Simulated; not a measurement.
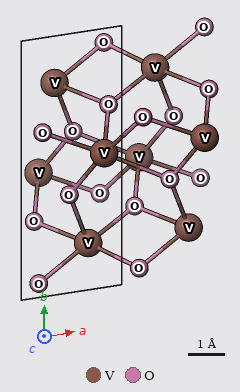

Starting structure of solid VO2 (set up in P-1). Style: ball-and-stick. Shown: the cell of the calculation, repeated 2 × 1 × 1 with one cell outlined, along the c axis.

The run lets cell and atoms move.

Level of theory: Kohn-Sham DFT of a periodic cell, PBE with D4, built-in PAW.

Input
```yaml
crystal:
  lattice:
    - [2.9329758316, 0.0, 0.0]
    - [1.1360450753, 7.2714389683, 0.0]
    - [1.2852847773, -0.0014234636, 7.3028941829]
  atoms:
    - { symbol: V, position: [0.332901, 0.818868, 0.481425], spin: 2.0 }
    - { symbol: V, position: [0.826388, 0.518521, 0.819471], spin: 2.0 }
    - { symbol: V, position: [0.173612, 0.481479, 0.180529], spin: 2.0 }
    - { symbol: V, position: [0.667099, 0.181132, 0.518575], spin: 2.0 }
    - { symbol: O, position: [0.214812, 0.63417, 0.94617] }
    - { symbol: O, position: [0.824, 0.946111, 0.366333] }
    - { symbol: O, position: [0.785188, 0.36583, 0.05383] }
    - { symbol: O, position: [0.176, 0.053889, 0.633667] }
    - { symbol: O, position: [0.130016, 0.296224, 0.380501] }
    - { symbol: O, position: [0.518604, 0.621017, 0.293706] }
    - { symbol: O, position: [0.481396, 0.378983, 0.706294] }
    - { symbol: O, position: [0.869984, 0.703776, 0.619499] }
hamiltonian:
  xc: pbe
  pseudopotentials: { kind: paw }
  dispersion: d4
magnetization:
  spin_polarized: true
kpoints:
  mp_grid: { grid: [9, 4, 4] }
scf:
  occupations: { method: fermi_dirac, width: 0.05 }
output:
  forces: true
  stress: true
relax:
  f_tol: 0.01
  max_steps: 40
  cell: { stress_tol: 0.05 }
```

Run as
```bash
dft run input.yaml --threads 4 --pin off --max-ram 11264MiB --backend cpu --events-out ev --progress --plain --runs-dir out
```

Question: Predict the outcome.

Answer: After 9 accepted moves (11 points after the start) the energy has fallen by 63.5 meV per atom. Largest force component: 0.58 eV/Å at the start, 0.0031 eV/Å at the end. The pressure goes from −9.26 to −0.02 GPa. The SCF was repeated twice at an unchanged geometry on a basis and grid sized afresh for the cell, which shifted the energy by 2.6 meV per atom at most. The largest moves relative to the cell, 0.17 Å, are those of V atoms. By element the largest moves are V 0.17 Å, O 0.11 Å. The volume changes by −8.6 %, with a 2.933 → 2.833 Å (−3.4 %), b 7.360 → 7.230 Å (−1.8 %), c 7.415 → 7.230 Å (−2.5 %), α 88.5° → 87.8°, β 80.0° → 78.7°, γ 81.1° → 78.7°. Some distances before and after: O–V 1.989 → 1.826 Å, O–V 1.854 → 1.971 Å, O–V 2.085 → 1.971 Å, V–V 2.933 → 2.833 Å. Bond angles that change, for instance: O–V–O 169.2° → 179.5°, O–V–O 170.0° → 179.5°, O–V–O 91.0° → 99.4°. The space group (tolerance 0.01 Å) goes from P-1 (No. 2) to I4/m (No. 87). Cost: 13 min on 4 threads of Intel(R) Xeon(R) Processor @ 2.50GHz (Skylake/Cascade Lake), on a shared host, peak memory 1.3 GiB.

History of the run:

```csv
step,"E − E(0), meV/atom","largest force component, eV/Å","pressure, GPa","volume, Å³/atom",note
0,0.00,0.5843,-9.26,12.979,
1,-32.08,0.5347,-3.60,12.420,
2,-52.91,0.4648,3.78,11.736,
3,-53.13,1.0082,0.58,11.902,
4,-55.97,0.4912,-0.19,11.908,
5,-64.65,0.1381,-0.79,12.018,
6,-65.88,0.0259,-0.02,11.938,
7,-66.02,0.0094,-0.04,11.915,
8,-66.03,0.0028,0.01,11.914,
9,-63.43,0.0022,-0.42,11.914,"same geometry, new basis"
10,-63.70,0.0030,0.01,11.867,
11,-63.49,0.0031,-0.02,11.867,"same geometry, new basis"
```

The end point in the same view:

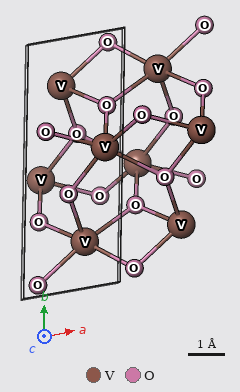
